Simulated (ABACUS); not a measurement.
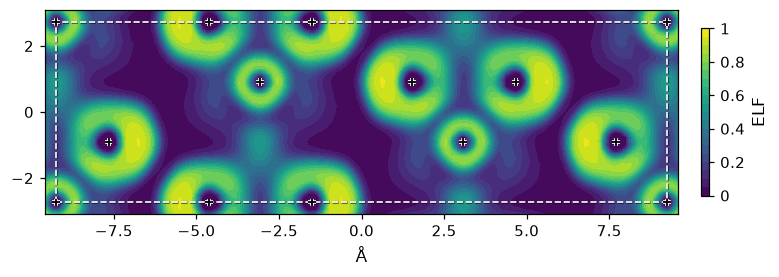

The ELF on a plane through atoms (crosses mark nuclei in the plane).

All numbers below come from Kohn-Sham DFT of a periodic cell, PBE, PseudoDojo NC SR 0.4.1 PBE standard (ABACUS).

Candidates:
A. Al, a = 4.05 Å, b = 4.05 Å, c = 4.05 Å, α = 90.00°, β = 90.00°, γ = 90.00°. Space group Fm-3m.
B. WS₂, a = 3.16 Å, b = 3.16 Å, c = 18.49 Å, α = 90.00°, β = 90.00°, γ = 120.00°. Space group R3m; not relaxed (largest force 0.6 eV/Å); computed pressure about 5 GPa in this cell.
C. SnP, a = 5.56 Å, b = 5.56 Å, c = 5.56 Å, α = 90.00°, β = 90.00°, γ = 90.00°. Space group Fm-3m; a cell that goes back to a database of computed crystals (as listed there, or changed since), not necessarily the ambient phase.

Which system is this?

Candidate B: WS₂ on the (110) plane of the conventional cell, which holds W and S. W–S (2.39 Å): the ELF peaks at about 0.85 in the valence shell of S, 0.8 Å from its nucleus, and is about 0.50 at the midpoint.

Time and hardware: 3 timed runs behind this (PBE single point) took 2.2 s to 1.7 min of wall time each, on 4 MPI ranks of various Intel Xeon processors. Launch command: `OMP_NUM_THREADS=1 mpirun -np 4 abacus > log`. The hosts were shared, so the times are rough.
